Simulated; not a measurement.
# Run report: WSi2, geometry relaxation (part 2 of 2)

Continued. System: WSi2 (P6₂22, 9 atoms in the cell). Method: DFT r2SCAN, scalar-relativistic, plane waves, PAW, no spin polarisation; cutoff 500 eV, 12×12×6 k-mesh, Gaussian smearing of 0.01 eV. The structure derives from a Materials Project entry.

Geometry of the input (Å; fractional positions):
```
4.6169  0.0000  0.0000
-2.3084  3.9983  0.0000
0.0000  0.0000  6.6532
Si 0.8364  0.6727  0.5000
Si 0.1636  0.8364  0.8333
Si 0.6727  0.8364  0.1667
Si 0.1636  0.3273  0.5000
Si 0.8364  0.1636  0.8333
Si 0.3273  0.1636  0.1667
W  -0.0000  0.5000  0.1667
W  0.5000  0.5000  0.8333
W  0.5000  0.0000  0.5000
```

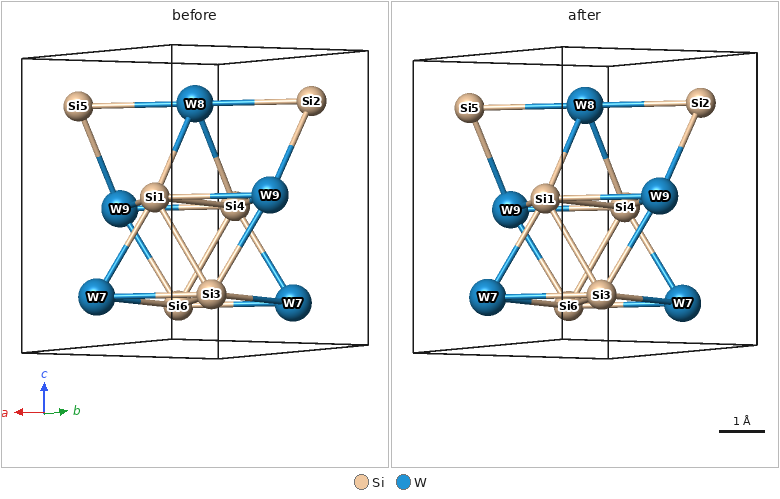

*Before (left) and after (right) the relaxation, at one scale (ball-and-stick view of the cell of the calculation, seen at an oblique angle).*

Over 3 geometry steps the energy falls by 5.1 meV per atom. The largest force component goes from 0.0047 to 0.0026 eV/Å. Pressure: −5.15 GPa at the start and −0.01 GPa at the end. The atoms keep their places relative to the cell (all moves are under 0.005 Å). The drawn cell changes as follows: a = b 4.617 → 4.580 Å (−0.8 %), c 6.653 → 6.609 Å (−0.7 %); the volume changes by −2.3 %. Among the contacts that change: Si1–Si4 2.617 → 2.595 Å, Si1–W9 2.653 → 2.632 Å, Si1–Si2 2.575 → 2.557 Å, Si1–W7 2.594 → 2.576 Å. The space group stays P6_222 (No. 180). A last SCF at the same geometry on a re-selected plane-wave basis shifts the energy by +0.1 meV per atom. (Atoms are counted from 1 in the order of the input.)

```
basis re-selected at this cell: Δ(F+E_penalty+E_count) = +6.517e-4 eV, ΔP = -0.001 GPa vs the last step (what re-selecting the basis moved, of the pressure what is left beyond the Pulay correction that the steps carried, after the strain that the cell walked since its last selection, with what the two solves' SCF thresholds leave and, on support functions, any second-order correction that the steps lacked; it is no measure of the basis error at this ecutwfc). This SCF's stress stands 1.60e-2 GPa from its target on what of the cell is left free (relax.cell.stress_tol is 5.00e-2 GPa) and its largest allowed force component is 2.58e-3 eV/Å (relax.f_tol is 5.00e-3 eV/Å): within both
SCF converged after 4 iterations
Free energy (F): -35028.456020 eV
Harris-Foulkes:  -35028.456020 eV  (|F-HF|=1.02e-10)
Internal energy: -35028.456020 eV  (E = F + TS)
E sigma→0 (E₀):  -35028.456020 eV
Fermi energy:    17.562787 eV
--- Per-component energies (eV) ---
  E_band       = -273.005095
  E_kinetic    = 1631.238167
  E_local      = -2812.317159  (includes V_loc(G=0)·N_el)
  E_nonlocal   = 148.079615
  E_hartree    = 1112.818416
  E_xc         = -1070.782458
  E_vxc        = -1102.184116  (∫ρ·V_xc dr)
  E_paw        = -28898.144090  (= ΣΔE_a)
  E_vpaw       = -417.712172  (= ΣTr[D̂ρ^β])
  E_aug_tail   = -0.000132  (compensation charges beyond the density's cutoff)
  E_vtau       = 54.253845  (kinetic-family band-sum trace: ∫τ·v_τ [+ j·A + Jᵃ·Aᵃ] dr)
  E_ewald      = -5137.125934
  E_core_change = -2.222444  (= ΣΔE_core)
  E_smearing   = -0.000000  (= −TS)
  E_closure    = 0.000000  (closes the sum)
  Σ components = -35028.456020   (vs F -35028.456020, Δ=0.00e0)
--- Forces (eV/Å), atoms counted from 1 ---
  atom   1  Si    -0.00000000     0.00258183    -0.00000000
  atom   2  Si    -0.00223593     0.00129091     0.00000000
  atom   3  Si     0.00223593     0.00129091     0.00000000
  atom   4  Si     0.00000000    -0.00258183     0.00000000
  atom   5  Si     0.00223593    -0.00129091    -0.00000000
  atom   6  Si    -0.00223593    -0.00129091    -0.00000000
  atom   7  W      0.00000000     0.00000000    -0.00000000
  atom   8  W      0.00000000     0.00000000    -0.00000000
  atom   9  W     -0.00000000    -0.00000000     0.00000000
  max |Σ_I F_I| component: 1.27e-16 eV/Å
--- Stress (GPa, compression-positive) ---
       -0.016019       0.000000       0.000000
        0.000000      -0.016019       0.000000
        0.000000       0.000000       0.006929
  P = ⅓ Tr σ = -0.0084 GPa (-0.084 kbar)
--- Band table (eV; the first three rows and the last of 76) ---
  k-point 0: bands = ["-58.6254", "-58.6103", "-58.6103", "-22.4320", "-22.4277", "-22.4277", "-22.3963", "-22.3963", "-22.3114", "-22.2803", "-22.2803", "-22.2625", "1.9387", "5.3938", "5.3938", "9.3341", "9.9092", "9.9092", "10.9115", "10.9115", "11.7008", "11.8979", "11.8979", "12.1786", "13.2010", "13.2010", "13.7840", "13.7840", "13.8910", "13.8910", "14.2514", "14.6995", "16.4987", "19.9454", "19.9454", "20.1040", "20.2968", "20.3691", "20.4822", "20.4822", "20.7437", "20.7437"]
  k-point 1: bands = ["-58.6248", "-58.6136", "-58.6077", "-22.4547", "-22.4280", "-22.4023", "-22.3937", "-22.3916", "-22.3129", "-22.3000", "-22.2696", "-22.2620", "2.0521", "4.4829", "6.2952", "9.4245", "9.8121", "10.2398", "10.6310", "11.0387", "11.2434", "11.6902", "11.7138", "11.8929", "13.4709", "13.5526", "13.6588", "14.0152", "14.0227", "14.0761", "14.2449", "14.7452", "16.8145", "19.0839", "20.0459", "20.3077", "20.3263", "20.3291", "20.5413", "20.5456", "20.5948", "20.7366"]
  k-point 2: bands = ["-58.6230", "-58.6171", "-58.6060", "-22.4720", "-22.4171", "-22.4067", "-22.3928", "-22.3563", "-22.3163", "-22.3144", "-22.2898", "-22.2495", "2.3867", "3.6393", "7.0913", "9.6816", "9.8538", "9.9513", "10.4479", "11.0611", "11.0965", "11.3041", "11.5427", "11.7363", "13.3883", "13.4241", "13.5864", "13.7446", "14.2818", "14.5475", "14.7214", "15.4270", "17.2305", "19.0183", "19.8331", "20.0579", "20.1973", "20.2084", "20.2690", "20.4793", "20.6571", "20.7067"]
  k-point 75: bands = ["-58.6202", "-58.6128", "-58.6128", "-22.4712", "-22.4536", "-22.4536", "-22.3690", "-22.3690", "-22.3364", "-22.2764", "-22.2764", "-22.2417", "5.4767", "5.4767", "5.7751", "6.6414", "6.6414", "7.6675", "10.6865", "10.8839", "10.8839", "11.6817", "12.9661", "12.9661", "13.6241", "13.6241", "13.7493", "13.7849", "15.4662", "15.4662", "15.8417", "15.8417", "16.8522", "18.1557", "18.1557", "18.4987", "19.3840", "19.3840", "19.9985", "19.9985", "20.0113", "21.0002"]
--- Relaxed structure (4 steps of the walk, 4 accepted, 1 SCFs on fresh bases) ---
  F+E_penalty+E_count = -35028.45601991 eV   max|allowed force component| = 2.582e-3 eV/Å   (the final SCF, on the basis selected at the relaxed cell)
  cell:  # Å, volume = 120.0463 Å³
    - [4.579689867808716, 2.8635183175246868e-11, -5.955177357535763e-19]
    - [-2.2898449339291567, 3.9661277669622277, 1.5956849638647974e-19]
    - [-8.581846186530246e-19, -2.2994987550917745e-19, 6.609153518116423]
  atoms:
    - { symbol: Si, position: [0.8364048210773043, 0.6728096421546087, 0.4999999999999999] }
    - { symbol: Si, position: [0.16359517892269565, 0.8364048210773041, 0.8333333333333331] }
    - { symbol: Si, position: [0.6728096421546086, 0.8364048210773043, 0.16666666666666663] }
    - { symbol: Si, position: [0.16359517892269576, 0.3271903578453915, 0.4999999999999999] }
    - { symbol: Si, position: [0.8364048210773043, 0.1635951789226957, 0.8333333333333331] }
    - { symbol: Si, position: [0.32719035784539147, 0.16359517892269573, 0.16666666666666663] }
    - { symbol: W, position: [3.606307667768107e-20, 0.5, 0.16666666666666663] }
    - { symbol: W, position: [0.5000000000000001, 0.5, 0.8333333333333331] }
    - { symbol: W, position: [0.5, 8.28559774868585e-21, 0.4999999999999999] }
```

Trajectory as extended XYZ (Å, eV, eV/Å), 5 frames, from step=1 to step=5:
```
9
Lattice="4.6169 0.0000 0.0000 -2.3084 3.9983 0.0000 0.0000 0.0000 6.6532" Properties=species:S:1:pos:R:3:forces:R:3 step=1 energy=-35028.41045 pressure_GPa=-5.15
Si    2.3084    2.6899    3.3266    0.0000  -0.0047   0.0000
Si   -1.1753    3.3441    5.5444    0.0041  -0.0024   0.0000
Si    1.1753    3.3441    1.1089   -0.0041  -0.0024   0.0000
Si    0.0000    1.3085    3.3266    0.0000   0.0047   0.0000
Si    3.4837    0.6542    5.5444   -0.0041   0.0024   0.0000
Si    1.1332    0.6542    1.1089    0.0041   0.0024   0.0000
W    -1.1542    1.9992    1.1089    0.0000   0.0000   0.0000
W     1.1542    1.9992    5.5444    0.0000   0.0000   0.0000
W     2.3084    0.0000    3.3266    0.0000   0.0000   0.0000
9
Lattice="4.5624 0.0000 0.0000 -2.2812 3.9511 0.0000 0.0000 0.0000 6.5862" Properties=species:S:1:pos:R:3:forces:R:3 step=2 energy=-35028.44538 pressure_GPa=2.70
Si    2.2812    2.6552    3.2931    0.0000   0.0668   0.0000
Si   -1.1589    3.3032    5.4885   -0.0578   0.0334   0.0000
Si    1.1589    3.3032    1.0977    0.0578   0.0334   0.0000
Si    0.0000    1.2960    3.2931    0.0000  -0.0668   0.0000
Si    3.4401    0.6480    5.4885    0.0578  -0.0334   0.0000
Si    1.1223    0.6480    1.0977   -0.0578  -0.0334   0.0000
W    -1.1406    1.9756    1.0977    0.0000   0.0000   0.0000
W     1.1406    1.9756    5.4885    0.0000   0.0000   0.0000
W     2.2812    0.0000    3.2931    0.0000   0.0000   0.0000
9
Lattice="4.5805 0.0000 0.0000 -2.2903 3.9669 0.0000 0.0000 0.0000 6.6096" Properties=species:S:1:pos:R:3:forces:R:3 step=3 energy=-35028.45662 pressure_GPa=-0.11
Si    2.2903    2.6686    3.3048    0.0000   0.0093   0.0000
Si   -1.1659    3.3177    5.5080   -0.0080   0.0046   0.0000
Si    1.1659    3.3177    1.1016    0.0080   0.0046   0.0000
Si    0.0000    1.2983    3.3048    0.0000  -0.0093   0.0000
Si    3.4562    0.6492    5.5080    0.0080  -0.0046   0.0000
Si    1.1244    0.6492    1.1016   -0.0080  -0.0046   0.0000
W    -1.1451    1.9834    1.1016    0.0000   0.0000   0.0000
W     1.1451    1.9834    5.5080    0.0000   0.0000   0.0000
W     2.2903    0.0000    3.3048    0.0000   0.0000   0.0000
9
Lattice="4.5797 0.0000 0.0000 -2.2898 3.9661 0.0000 0.0000 0.0000 6.6092" Properties=species:S:1:pos:R:3:forces:R:3 step=4 energy=-35028.45667 pressure_GPa=-0.01
Si    2.2898    2.6684    3.3046    0.0000   0.0026   0.0000
Si   -1.1660    3.3173    5.5076   -0.0022   0.0013   0.0000
Si    1.1660    3.3173    1.1015    0.0022   0.0013   0.0000
Si    0.0000    1.2977    3.3046    0.0000  -0.0026   0.0000
Si    3.4559    0.6488    5.5076    0.0022  -0.0013   0.0000
Si    1.1238    0.6488    1.1015   -0.0022  -0.0013   0.0000
W    -1.1449    1.9831    1.1015    0.0000   0.0000   0.0000
W     1.1449    1.9831    5.5076    0.0000   0.0000   0.0000
W     2.2898    0.0000    3.3046    0.0000   0.0000   0.0000
9
Lattice="4.5797 0.0000 0.0000 -2.2898 3.9661 0.0000 0.0000 0.0000 6.6092" Properties=species:S:1:pos:R:3:forces:R:3 step=5 energy=-35028.45602 pressure_GPa=-0.01
Si    2.2898    2.6684    3.3046    0.0000   0.0026   0.0000
Si   -1.1660    3.3173    5.5076   -0.0022   0.0013   0.0000
Si    1.1660    3.3173    1.1015    0.0022   0.0013   0.0000
Si    0.0000    1.2977    3.3046    0.0000  -0.0026   0.0000
Si    3.4559    0.6488    5.5076    0.0022  -0.0013   0.0000
Si    1.1238    0.6488    1.1015   -0.0022  -0.0013   0.0000
W    -1.1449    1.9831    1.1015    0.0000   0.0000   0.0000
W     1.1449    1.9831    5.5076    0.0000   0.0000   0.0000
W     2.2898    0.0000    3.3046    0.0000   0.0000   0.0000
```

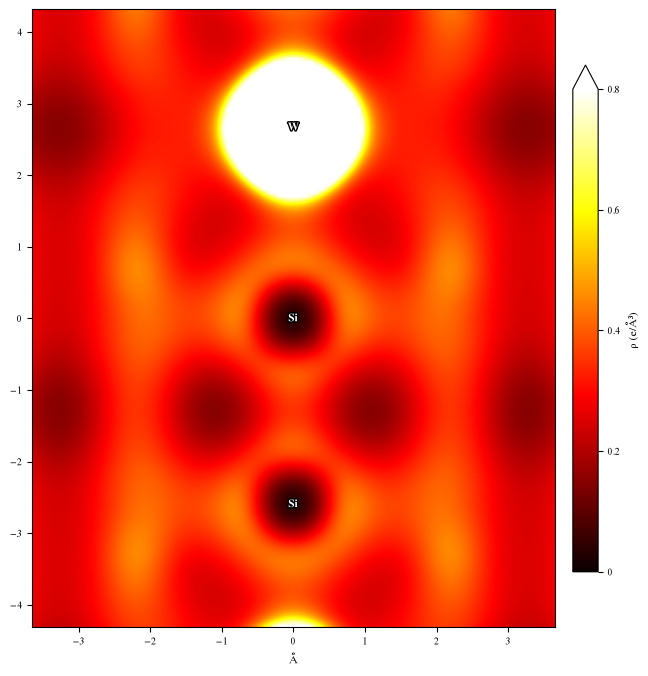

*Valence charge density (pseudo) on the (110) plane of the conventional cell.*

Away from the nuclei the density in this plane falls to 0.15 e/Å³ at its lowest. The fields are those of the smooth PAW valence density.

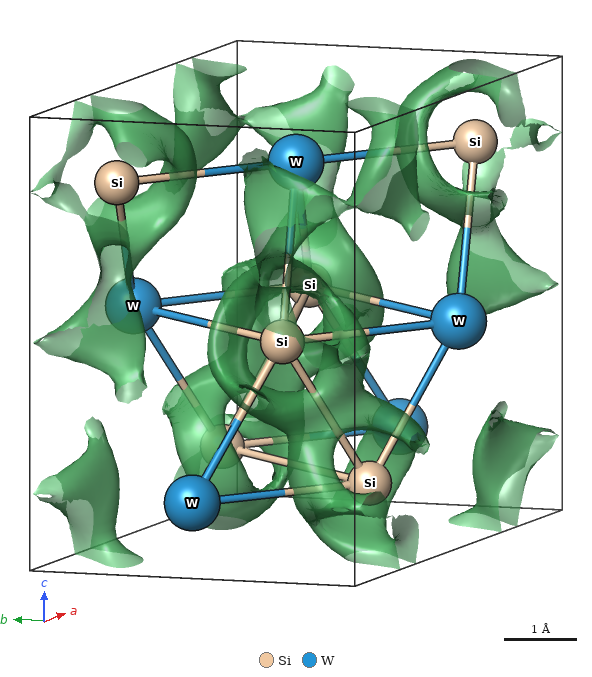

*Isosurface of the electron localisation function at 0.65 (green), seen at an oblique angle. Core shells and regions of very low density are left out. Sticks mark near contacts. The outline is the cell set on symmetry axes.*

Along the contacts the grid gives the following. Si–Si (2.56 Å): the ELF peaks at about 0.70 between the atoms. Si–W (2.58 Å): the ELF is about 0.45 at the midpoint.

Cost: a run of the r2SCAN cell relaxation behind this (9 atoms in its input) needed 95 s of wall time on 2 threads of Intel Xeon 6975P-C (Granite Rapids), with a peak memory of 0.86 GiB. The command was `dft run input.yaml --threads 2 --pin off --max-ram 5120MiB --backend cpu --events-out ev --progress --plain --runs-dir out`. The host was shared, so the time is rough. The program was a development build.
